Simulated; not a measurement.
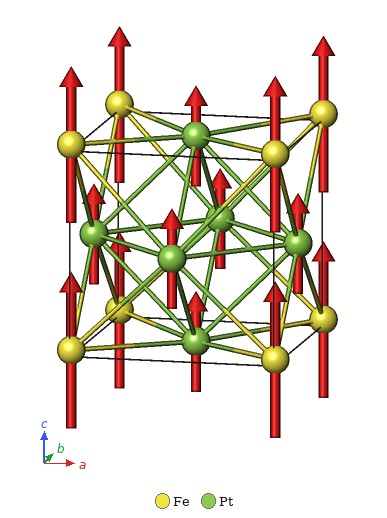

The figure gives a ball-and-stick picture of the atoms, viewed slightly off an axis. Lines trace the edges of the simulation cell. Arrows are the site magnetic moments above 0.25 μB; longer means larger, and red and blue are up and down (without spin-orbit coupling the axis itself is arbitrary).

This is the state reached for FePt3. Level of theory and settings: unnamed code, DFT PBE, scalar-relativistic, plane waves, PAW, plane waves to 420 eV, a 12×12×12 grid in reciprocal space, Gaussian smearing of 0.15 eV, collinear spins.

Q: Describe the spin arrangement.

A: Ferromagnetic (within this cell). Site moments: 1 Fe +3.3 μB and 3 Pt +0.4 μB. The net spin moment of the whole cell is 4.4 μB.

The structure comes from a structure as deposited in the Crystallography Open Database. The cell was then strained or its atoms displaced on purpose. It was the input of a calculation with the program.

Run time: the PBE single point behind this (4 atoms in its input) took 4.3 min (wall time) on one thread of Arm Neoverse V1, with a peak memory of 1.2 GiB. The host was shared with other jobs. The program was a development build.
